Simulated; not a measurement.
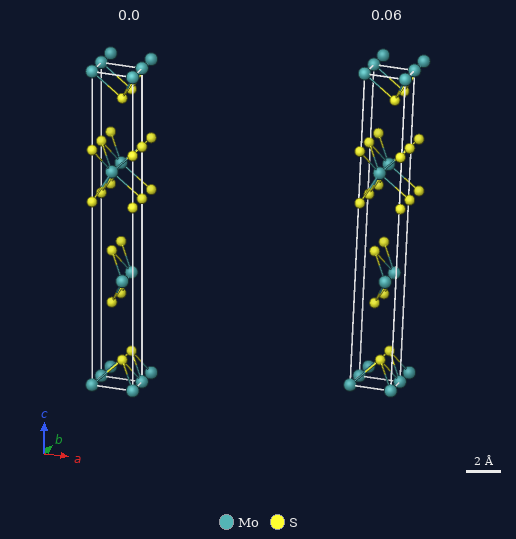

Crystalline MoS2 (set up in R3m), under shear of c along a (cell held, atoms relaxed), with energies (extrapolated to zero smearing) counted from the relaxed crystal, which is the row at zero. The picture shows the first and the last member. A ball-and-stick model of the cell of the calculation, repeated 1 × 2 × 1 with one cell outlined, seen slightly off an axis.

Computed with an electronic-structure code: DFT PBEsol, scalar-relativistic, plane waves, PAW. Settings: plane-wave cutoff 420 eV; k-point mesh 12 × 12 × 2; occupations gaussian; smearing width 0.02 eV; no spin polarisation; atoms relaxed in a fixed cell; force threshold 0.008 eV/Å.

```csv
strain,energy (meV/atom),a (Å),c (Å)
0.0,0.00,3.143,18.855
0.01,0.06,3.143,18.856
0.02,?,?,?
0.03,0.50,3.143,18.864
0.04,0.89,3.143,18.870
0.06,1.95,3.143,18.889
```

One row is withheld. What does the calculation give there?

A parabola through three neighbouring rows (0.0, 0.01, 0.03) gives, with Lagrange weights, (−0.3333)(0.00) + (1.0000)(0.06) + (0.3333)(0.50) = 0.23 meV/atom. The calculation gives 0.23 meV/atom (a = 3.143 Å, c = 18.859 Å). The estimate is right to the digits shown.

The whole series:

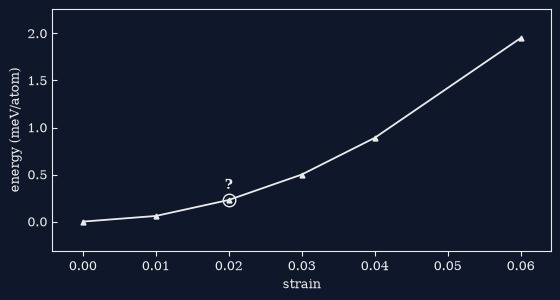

Each member starts from this one structure; whether another phase lies lower wasn't checked.

Limits of the set-up: layers or molecules are held without a dispersion correction, so any spacing between them is unreliable.

Wall time of the runs with 9 atoms in the input, where recorded: PBEsol single point, 21 s on one thread of Arm Neoverse V2; PBEsol relaxation (5 runs), 2.5 to 3.4 min each on one thread of Intel Xeon Platinum 8375C (Ice Lake). Launch command: `dft run input.yaml --threads 1 --pin off --max-ram 2560MiB --backend cpu --events-out ev --progress --plain --runs-dir out`. Each time covers all that its run computed. The hosts were shared, so the times are rough. The program was a development build.
